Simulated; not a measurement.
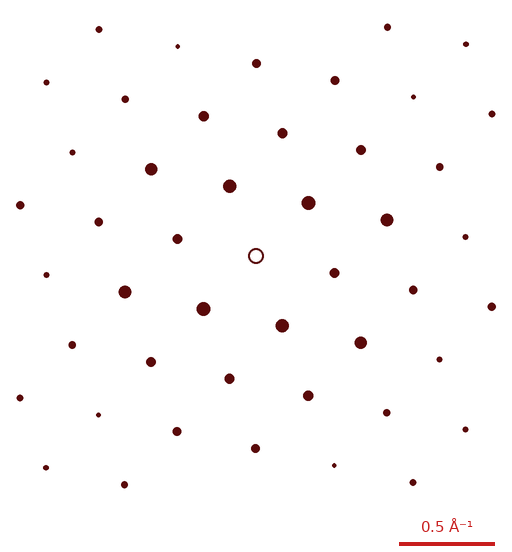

Computed electron diffraction pattern, 200 kV, single scattering only, B = 0.8 Å².

Candidate phases (model or computed cells):
A. ZrSiO₄, space group I4_1/amd (No. 141), a = 6.671 Å, c = 6.039 Å
B. SiO2, space group P4_12_12 (No. 92), a = 5.029 Å, c = 7.013 Å
C. W, space group Im-3m (No. 229), a = 3.170 Å
D. LiNbO3, space group R3c (No. 161), a = 5.12 Å, c = 13.79 Å (hexagonal axes)

**Identify the phase and the zone axis.**

Candidate A (ZrSiO4), along [110] or an equivalent direction. The spots form a centred rectangular net with both shortest vectors at d = 2.54 Å, 65.2° apart. They index as -1 1 2 and 1 -1 2; no zone of the other candidates with indices up to 3 has this net. Some points of the net are extinct or too weak to see.

Timing: 4 timed runs behind this needed 6.2 s to 2.1 min of wall time each, on 2 threads of various AMD EPYC, Arm Neoverse and Intel Xeon processors. The hosts were shared with other jobs. The program was a development build.
